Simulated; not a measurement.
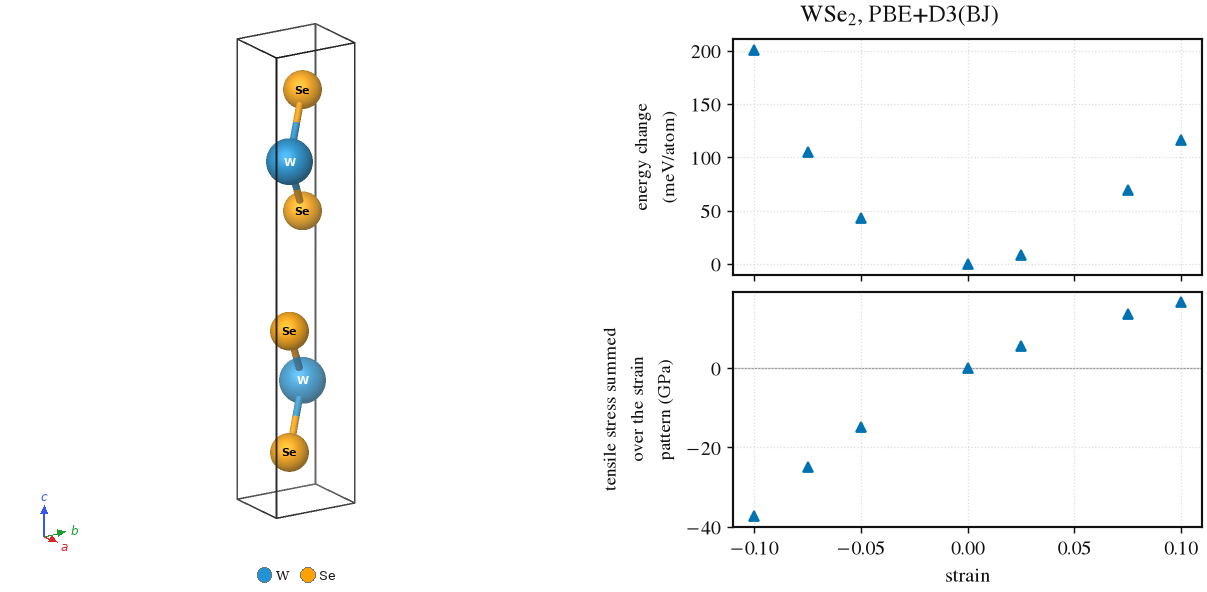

Calculation: homogeneous strain of a crystal along one Voigt pattern with engineering shear, fractional coordinates fixed, by plane-wave density functional theory with PAW datasets, free energies less that of the undisturbed cell; scalar-relativistic. Level: PBE with D3(BJ), no spin polarisation.

```json
{"setting": "wave cutoff", "value": "420 eV"}
{"setting": "k mesh", "value": "12×12×2"}
{"setting": "occupations", "value": "Gaussian"}
{"setting": "smearing width", "value": "0.05 eV"}
{"setting": "k shift", "value": "(0, 0, 0) (mesh steps)"}
{"setting": "start", "value": "relaxed"}
{"setting": "strain pattern", "value": "(1, 0, 0, 0, 0, 0) (xx yy zz yz xz xy with engineering shear)"}
```

The given structure:
```xyz
6
Lattice="3.2790 0.0000 0.0000 -1.6395 2.8397 0.0000 0.0000 0.0000 12.7886" Properties=species:S:1:pos:R:3 pbc="T T T"
W     0.0000    1.8931    3.1972
W     1.6395    0.9466    9.5915
Se    0.0000    1.8931    7.9071
Se    1.6395    0.9466    1.5128
Se    0.0000    1.8931   11.2758
Se    1.6395    0.9466    4.8815
```

**Figure.** Energy change and tensile stress summed over the strain pattern against strain for WSe₂, space group P6_3/mmc (No. 194). The cell is drawn beside the plot.

The energy rises on both sides of the starting structure, which is therefore the lowest of these points. The energy change is 201 meV/atom at strain −0.100 and 116 meV/atom at 0.100; the lowest computed point is at strain 0.000 (0 meV/atom), in a single well. The tensile stress summed over the strain pattern rises from −37.3 GPa at strain −0.100 to 16.5 GPa at 0.100, and changes sign near 0.000. The slope of stress against strain at the start, which at zero pressure is the clamped-ion constant C11, is 242 GPa.

Cost: 7 of the runs behind this (PBE+D3(BJ) single point; inputs of 6 atoms) took 11 to 46 s of wall time each (median 30 s), on 1 to 2 threads of Arm Neoverse V1 or Intel Xeon at 2.7 GHz. Launch command of the longest: `dft run input.yaml --threads 1 --pin off --max-ram 2560MiB --backend cpu --events-out ev --progress --plain --runs-dir out`. The hosts were shared, and the program was a development build.
